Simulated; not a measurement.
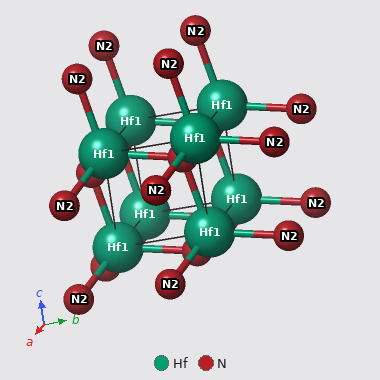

The system is HfN (F-43m, No. 216; 2 atoms in the cell); the picture shows the reference structure. The cell is strained homogeneously, by one strain along x and y and another along z, with fractional coordinates fixed (x, y and z along the cube axes). Coordinates scanned: (1) strain along x and y; (2) strain along z. The grid has 5 × 5 points. Points are written as (first, second). Energies: meV/atom, counted from the lowest grid point. The reference cell is the one listed in the database, not relaxed at this level. All numbers below come from an electronic-structure code, DFT PBEsol, scalar-relativistic, plane waves, PAW. Settings: cutoff 420 eV, k-mesh 16×16×16, gaussian smearing 0.15 eV, no spin polarisation.

Its coordinates:

```yaml
crystal:
  lattice:
    - [0.00000, 2.45482, 2.45482]
    - [2.45482, 0.00000, 2.45482]
    - [2.45482, 2.45482, 0.00000]
  atoms:
    - { symbol: Hf, position: [0.00000, 0.00000, 0.00000] }
    - { symbol: N, position: [0.75000, 0.75000, 0.75000] }
```

Range: strain along x and y from −5.0 to 5.0 %; strain along z from −5.0 to 5.0 %.

**What landscape does the calculation give?**

The lowest grid point is at (0.0 %, −2.5 %). The bottom of the well lies between grid points, at about (−0.9 %, −0.9 %), about 2.7 meV/atom lower on the interpolated surface. No other kind of well shows on this grid. The highest grid point, (5.0 %, 5.0 %), lies 238 meV/atom above the lowest. Round the minimum the valley is strongly tilted: raising strain along x and y shifts the best value of strain along z downwards (coupling k₁₂/√(k₁₁k₂₂) about 0.6).

```
strain along z ↓, strain along x and y →  −5.0  −2.5  0.0  2.5  5.0
                                     5.0    53    30   58  129  238
                                     2.5    49     9   23   83  181
                                     0.0    65     6    3   49  137
                                    −2.5   101    21    0   31  105
                                    −5.0   160    55   14   27   86
```

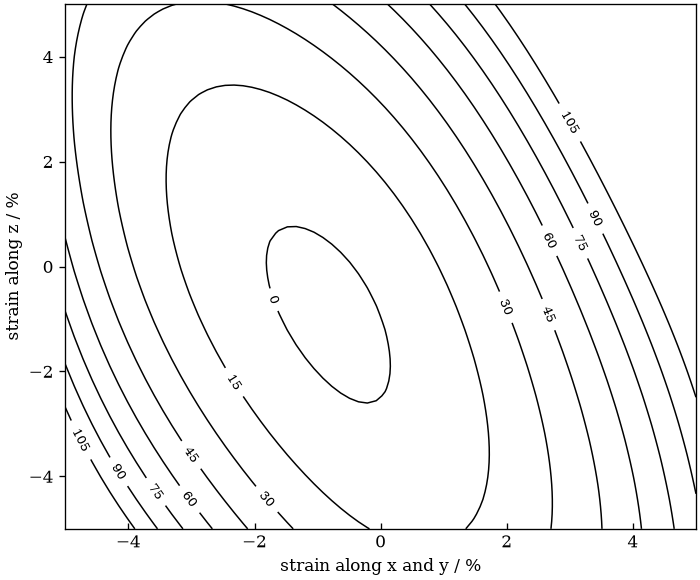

In the figure: contour lines labelled in meV/atom (none above 105). Between grid points the surface is interpolated.
